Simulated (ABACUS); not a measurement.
**Run report: ZrSiO4, single-point calculation (part 1 of 3)**

- system: ZrSiO4 (I4₁/amd, 12 atoms in the cell)
- method: Kohn-Sham DFT of a periodic cell, PBE, PseudoDojo NC SR 0.4.1 PBE standard, no spin polarisation (ABACUS 3.10.1)

The structure derives from an entry of the Crystallography Open Database.

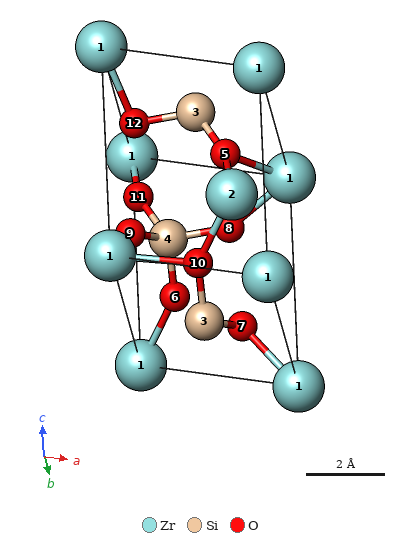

The structure as given in the input (ball-and-stick view of the cell of the calculation, seen at an oblique angle; atoms are numbered from 1 in the order of the input).

### The input
```
INPUT_PARAMETERS
suffix              ZrSiO4
calculation         scf
basis_type          pw
pseudo_dir          ./
symmetry            1
dft_functional      pbe
ecutwfc             84
pseudo_rcut         7
nspin               1
nbands              48
ks_solver           dav
smearing_method     fd
smearing_sigma      0.00367493
scf_thr             1e-08
scf_nmax            100
mixing_type         broyden
mixing_beta         0.7
cal_force           1
cal_stress          1
out_chg             1
out_pot             2
out_elf             1
```

### File STRU
```
ATOMIC_SPECIES
Zr 91.2240 Zr.upf
Si 28.0850 Si.upf
O 15.9990 O.upf

LATTICE_CONSTANT
1.8897261246

LATTICE_VECTORS
-3.3035000000 3.3035000000 2.9910000000
3.3035000000 -3.3035000000 2.9910000000
3.3035000000 3.3035000000 -2.9910000000

ATOMIC_POSITIONS
Direct

Zr
0.0
2
0.0000000000 0.0000000000 0.0000000000 1 1 1
0.7500000000 0.2500000000 0.5000000000 1 1 1

Si
0.0
2
0.5000000000 0.5000000000 0.0000000000 1 1 1
0.2500000000 0.7500000000 0.5000000000 1 1 1

O
0.0
8
0.6797000000 0.4958000000 0.8161000000 1 1 1
0.2458000000 0.9297000000 0.3161000000 1 1 1
0.6797000000 0.8636000000 0.1839000000 1 1 1
0.6136000000 0.9297000000 0.6839000000 1 1 1
0.0703000000 0.3864000000 0.3161000000 1 1 1
0.5042000000 0.3203000000 0.1839000000 1 1 1
0.0703000000 0.7542000000 0.6839000000 1 1 1
0.1364000000 0.3203000000 0.8161000000 1 1 1
```

### File KPT
```
K_POINTS
0
Gamma
6 6 6 0 0 0
```

Machine: 4 threads of Intel Xeon (Granite Rapids), 64 GiB of memory available, shared host.

Launched with:
```bash
OMP_NUM_THREADS=1 mpirun -np 4 abacus > log
```

### What the program printed
```
ABACUS v3.10.1

               Atomic-orbital Based Ab-initio Computation at UStc

 ------------------------------------------------------------------------------------

 READING GENERAL INFORMATION
                           global_out_dir = OUT.ZrSiO4/
                           global_in_card = INPUT
                               pseudo_dir = ./
                              orbital_dir =
                                    DSIZE = 4
                                    GSIZE = 1

 READING UNITCELL INFORMATION
                                    ntype = 3
                  lattice constant (Bohr) = 1.88973
              lattice constant (Angstrom) = 1

 READING ATOM TYPE 1
                               atom label = Zr
                      L=0, number of zeta = 1
                      L=1, number of zeta = 1
                      L=2, number of zeta = 1
             number of atom for this type = 2

 READING ATOM TYPE 2
                               atom label = Si
                      L=0, number of zeta = 1
                      L=1, number of zeta = 1
                      L=2, number of zeta = 1
             number of atom for this type = 2

 READING ATOM TYPE 3
                               atom label = O
                      L=0, number of zeta = 1
                      L=1, number of zeta = 1
                      L=2, number of zeta = 1
             number of atom for this type = 8

                        TOTAL ATOM NUMBER = 12
DIRECT COORDINATES
    atom                   x                   y                   z     mag                  vx                  vy                  vz
taud_Zr1            0.0000000000        0.0000000000        0.0000000000  0.0000        0.0000000000        0.0000000000        0.0000000000
taud_Zr2            0.7500000000        0.2500000000        0.5000000000  0.0000        0.0000000000        0.0000000000        0.0000000000
taud_Si1            0.5000000000        0.5000000000        0.0000000000  0.0000        0.0000000000        0.0000000000        0.0000000000
taud_Si2            0.2500000000        0.7500000000        0.5000000000  0.0000        0.0000000000        0.0000000000        0.0000000000
taud_O1            0.6797000000        0.4958000000        0.8161000000  0.0000        0.0000000000        0.0000000000        0.0000000000
taud_O2            0.2458000000        0.9297000000        0.3161000000  0.0000        0.0000000000        0.0000000000        0.0000000000
taud_O3            0.6797000000        0.8636000000        0.1839000000  0.0000        0.0000000000        0.0000000000        0.0000000000
taud_O4            0.6136000000        0.9297000000        0.6839000000  0.0000        0.0000000000        0.0000000000        0.0000000000
taud_O5            0.0703000000        0.3864000000        0.3161000000  0.0000        0.0000000000        0.0000000000        0.0000000000
taud_O6            0.5042000000        0.3203000000        0.1839000000  0.0000        0.0000000000        0.0000000000        0.0000000000
taud_O7            0.0703000000        0.7542000000        0.6839000000  0.0000        0.0000000000        0.0000000000        0.0000000000
taud_O8            0.1364000000        0.3203000000        0.8161000000  0.0000        0.0000000000        0.0000000000        0.0000000000

                          Volume (Bohr^3) = 881.093
                             Volume (A^3) = 130.564

 Lattice vectors: (Cartesian coordinate: in unit of a_0)
              -3.3035             +3.3035              +2.991
              +3.3035             -3.3035              +2.991
              +3.3035             +3.3035              -2.991
 Reciprocal vectors: (Cartesian coordinate: in unit of 2 pi/a_0)
                   +0           +0.151355           +0.167168
            +0.151355                  +0           +0.167168
            +0.151355           +0.151355                  +0
 The esolver type has been set to : ksdft_pw

                PAO radial cut off (Bohr) = 7

 Read in pseudopotential file is Zr.upf
                     pseudopotential type = NC
          exchange-correlation functional = PBE
                 nonlocal core correction = 1
                        valence electrons = 12
                                     lmax = 2
                           number of zeta = 4
                     number of projectors = 6
                           L of projector = 0
                           L of projector = 0
                           L of projector = 1
                           L of projector = 1
                           L of projector = 2
                           L of projector = 2
                PAO radial cut off (Bohr) = 7

 Read in pseudopotential file is Si.upf
                     pseudopotential type = NC
          exchange-correlation functional = PBE
                 nonlocal core correction = 1
                        valence electrons = 4
                                     lmax = 2
                           number of zeta = 2
                     number of projectors = 6
                           L of projector = 0
                           L of projector = 0
                           L of projector = 1
                           L of projector = 1
                           L of projector = 2
                           L of projector = 2
                PAO radial cut off (Bohr) = 7

 Read in pseudopotential file is O.upf
                     pseudopotential type = NC
          exchange-correlation functional = PBE
                 nonlocal core correction = 1
                        valence electrons = 6
                                     lmax = 2
                           number of zeta = 2
                     number of projectors = 5
                           L of projector = 0
                           L of projector = 0
                           L of projector = 1
                           L of projector = 1
                           L of projector = 2
     initial pseudo atomic orbital number = 60

 SETUP THE ELECTRONS NUMBER
            electron number of element Zr = 12
      total electron number of element Zr = 24
            electron number of element Si = 4
      total electron number of element Si = 8
             electron number of element O = 6
       total electron number of element O = 48
            AUTOSET number of electrons:  = 80
                           occupied bands = 40
                                   NBANDS = 48
                                   NLOCAL = 108

%%%%%%%%%%%%%%%%%%%%%%%%%%%%%%%%%%%%%%%%%%%%%%%%%%%%%%%%%%%%%%%%%%%%%%%%%%%%%%%%%%%%%%%%%%%%%%%%%%%%%%%%%%
 Warning: the number of valence electrons in pseudopotential > 4 for Zr: [Kr] 4d2 5s2
 Pseudopotentials with additional electrons can yield (more) accurate outcomes, but may be less efficient.
 If you're confident that your chosen pseudopotential is appropriate, you can safely ignore this warning.
%%%%%%%%%%%%%%%%%%%%%%%%%%%%%%%%%%%%%%%%%%%%%%%%%%%%%%%%%%%%%%%%%%%%%%%%%%%%%%%%%%%%%%%%%%%%%%%%%%%%%%%%%%

 SETUP THE PLANE WAVE BASIS
 energy cutoff for charge/potential (unit:Ry) = 336
            fft grid for charge/potential = [ 64, 64, 64 ]
                        fft grid division = [ 1, 1, 1 ]
        big fft grid for charge/potential = [ 64, 64, 64 ]
                                     nbxx = 65536
                                     nrxx = 65536

 SETUP PLANE WAVES FOR CHARGE/POTENTIAL
                    number of plane waves = 91573
                         number of sticks = 2659

 PARALLEL PW FOR CHARGE/POTENTIAL
     PROC   COLUMNS(POT)             PW
        1            665          22894
        2            665          22894
        3            665          22894
        4            664          22891
 --------------- sum -------------------
        4           2659          91573
                            number of |g| = 4447
                                  max |g| = 30.3851
                                  min |g| = 0.0508534

----------- Double Check Mixing Parameters Begin ------------
mixing_type: broyden
mixing_beta: 0.7
mixing_gg0: 1
mixing_gg0_min: 0.1
mixing_ndim: 8
----------- Double Check Mixing Parameters End ------------

 LATTICE VECTORS: (CARTESIAN COORDINATE: IN UNIT OF A0)
              -3.3035             +3.3035              +2.991
              +3.3035             -3.3035              +2.991
              +3.3035             +3.3035              -2.991
                       right hand lattice = 1
                                   NORM_A = 5.54728
                                   NORM_B = 5.54728
                                   NORM_C = 5.54728
                           ALPHA (DEGREE) = 106.901
                           BETA  (DEGREE) = 106.901
                           GAMMA (DEGREE) = 114.744

 The lattice vectors have been changed (STRU_SIMPLE.cif)

(for optimal symmetric configuration:)
                             BRAVAIS TYPE = 6
                     BRAVAIS LATTICE NAME = 06. Tetrogonal I (body-centered)
                                    ibrav = 6
                                    IBRAV = 6
                                  BRAVAIS = BODY CENTERED TETROGONAL CELL
                       LATTICE CONSTANT A = 6.607
                                C/A RATIO = 0.905403
Original cell was already a primitive cell.
                        ROTATION MATRICES = 16
              PURE POINT GROUP OPERATIONS = 8
                   SPACE GROUP OPERATIONS = 16
                                       C2 = 3
                                       C3 = 0
                                       C4 = 0
                                       C6 = 0
                                       S1 = 2
                                       S3 = 0
                                       S4 = 2
                                       S6 = 0
                              POINT GROUP = D_2d
               POINT GROUP IN SPACE GROUP = D_4h

 SETUP K-POINTS
                                    nspin = 1
                   Input type of k points = Monkhorst-Pack(Gamma)
                                   nkstot = 216
                       right hand lattice = 1
(for reciprocal lattice: )
                             BRAVAIS TYPE = 6
                     BRAVAIS LATTICE NAME = 06. Tetrogonal I (body-centered)
                                    ibrav = 6
                       right hand lattice = 1
(for k-lattice: )
                             BRAVAIS TYPE = 6
                     BRAVAIS LATTICE NAME = 06. Tetrogonal I (body-centered)
                                    ibrav = 6
                       right hand lattice = 1
                        ROTATION MATRICES = 16
                               nkstot_ibz = 30
K-POINTS REDUCTION ACCORDING TO SYMMETRY
     IBZ    DIRECT_X    DIRECT_Y    DIRECT_Z  WEIGHT  ibz2bz
       1  0.00000000  0.00000000  0.00000000  0.0046       0
       2 -0.16666667  0.00000000  0.16666667  0.0370       1
       3 -0.33333333  0.00000000  0.33333333  0.0370       2
       4  0.50000000  0.00000000  0.50000000  0.0185       3
       5 -0.16666667 -0.16666667  0.33333333  0.0370       7
       6  0.33333333  0.16666667  0.50000000  0.0741       8
       7  0.50000000  0.16666667  0.33333333  0.0741       9
       8 -0.33333333  0.16666667  0.16666667  0.0741      10
       9 -0.16666667  0.16666667  0.00000000  0.0185      11
      10  0.33333333  0.33333333  0.33333333  0.0370      14
      11  0.50000000  0.33333333  0.16666667  0.0741      15
      12 -0.33333333  0.33333333  0.00000000  0.0185      16
      13  0.50000000  0.50000000  0.00000000  0.0093      21
      14  0.50000000  0.16666667  0.16666667  0.0370      43
      15  0.33333333  0.16666667  0.33333333  0.0370      44
      16 -0.16666667  0.16666667  0.16666667  0.0185      47
      17  0.33333333  0.33333333  0.16666667  0.0185      50
      18 -0.33333333  0.33333333  0.16666667  0.0370      52
      19 -0.33333333  0.16666667  0.33333333  0.0370      53
      20  0.50000000  0.50000000  0.16666667  0.0185      57
      21  0.50000000  0.33333333  0.33333333  0.0741      58
      22  0.50000000  0.16666667  0.50000000  0.0370      59
      23  0.33333333  0.33333333  0.50000000  0.0370      64
      24  0.33333333  0.16666667 -0.33333333  0.0370      65
      25  0.16666667  0.16666667 -0.16666667  0.0093      71
      26 -0.33333333  0.33333333  0.33333333  0.0185      88
      27  0.50000000  0.50000000  0.33333333  0.0185      93
      28  0.50000000  0.33333333  0.50000000  0.0370      94
      29  0.33333333  0.33333333 -0.33333333  0.0093     100
      30  0.50000000  0.50000000  0.50000000  0.0046     129

                               nkstot now = 30
[... K-POINTS DIRECT COORDINATES: 30 rows ...]

           k-point number in this process = 30
       minimum distributed K point number = 30
[... stars of the k points ...]

[... K-POINTS CARTESIAN COORDINATES: 30 rows ...]

[... K-POINTS DIRECT COORDINATES: 30 rows ...]

 SETUP PLANE WAVES FOR WAVE FUNCTIONS
     energy cutoff for wavefunc (unit:Ry) = 84
              fft grid for wave functions = [ 64, 64, 64 ]
                    number of plane waves = 15187
                         number of sticks = 803

 PARALLEL PW FOR WAVE FUNCTIONS
     PROC   COLUMNS(POT)             PW
        1            201           3798
        2            201           3797
        3            201           3797
        4            200           3795
 --------------- sum -------------------
        4            803          15187

 SETUP NONLOCAL PSEUDOPOTENTIALS IN PLANE WAVE BASIS
 Zr non-local projectors:
 projector 1 L=0
 projector 2 L=0
 projector 3 L=1
 projector 4 L=1
 projector 5 L=2
 projector 6 L=2
 Si non-local projectors:
 projector 1 L=0
 projector 2 L=0
 projector 3 L=1
 projector 4 L=1
 projector 5 L=2
 projector 6 L=2
 O non-local projectors:
 projector 1 L=0
 projector 2 L=0
 projector 3 L=1
 projector 4 L=1
 projector 5 L=2
      TOTAL NUMBER OF NONLOCAL PROJECTORS = 176

 Init Non-Local PseudoPotential table :
 Init Non-Local-Pseudopotential done.

                                     npwx = 2887

 Make real space PAO into reciprocal space.
       max mesh points in Pseudopotential = 701
     dq(describe PAO in reciprocal space) = 0.01
                                    max q = 1104

 number of pseudo atomic orbitals for Zr is 4
WARNING: norm of atomic wavefunction # 3 of atomic type Zr is 0.998037, renormalized
WARNING: norm of atomic wavefunction # 4 of atomic type Zr is 0.987662, renormalized

 number of pseudo atomic orbitals for Si is 2
WARNING: norm of atomic wavefunction # 1 of atomic type Si is 0.999875, renormalized
WARNING: norm of atomic wavefunction # 2 of atomic type Si is 0.996128, renormalized

 number of pseudo atomic orbitals for O is 2
WARNING: norm of atomic wavefunction # 2 of atomic type O is 0.999977, renormalized

 -------------------------------------------
 SELF-CONSISTENT
 -------------------------------------------
                                 init_chg = atomic

 PW ALGORITHM --------------- ION=   1  ELEC=   1--------------------------------

 Density error is 3.51678156529
                          Error Threshold = 0.01
----------------------------------------------------------
     Energy           Rydberg                 eV
----------------------------------------------------------
 E_KohnSham     -484.1019589246      -6586.5450543371
 E_Harris       -469.6076195953      -6389.3394507126
 E_Fermi        0.6792783695         9.2420563539
----------------------------------------------------------

 PW ALGORITHM --------------- ION=   1  ELEC=   2--------------------------------

 Density error is 2.69751325839
                          Error Threshold = 0.00439597695661
----------------------------------------------------------
     Energy           Rydberg                 eV
----------------------------------------------------------
 E_KohnSham     -484.8554941554      -6596.7974271197
 E_Harris       -496.4547077726      -6754.6128246323
 E_Fermi        0.8057430620         10.9626967677
----------------------------------------------------------

 PW ALGORITHM --------------- ION=   1  ELEC=   3--------------------------------

 Density error is 0.0708099069211
                          Error Threshold = 0.00337189157298
----------------------------------------------------------
     Energy           Rydberg                 eV
----------------------------------------------------------
 E_KohnSham     -485.4666715974      -6605.1129228193
 E_Harris       -485.0867347891      -6599.9436173464
 E_Fermi        0.6640115982         9.0343412735
----------------------------------------------------------

 PW ALGORITHM --------------- ION=   1  ELEC=   4--------------------------------

 Density error is 0.00319276164441
                          Error Threshold = 8.85123836513e-05
----------------------------------------------------------
     Energy           Rydberg                 eV
----------------------------------------------------------
 E_KohnSham     -485.4847684062      -6605.3591425349
 E_Harris       -485.0579984658      -6599.5526396105
 E_Fermi        0.7593175350         10.3310450678
----------------------------------------------------------
```

Cost: the PBE single point behind this (12 atoms in its input) needed 67 s (wall time) on 4 MPI ranks of Intel Xeon 6975P-C (Granite Rapids). The machine was shared, so the time is rough.
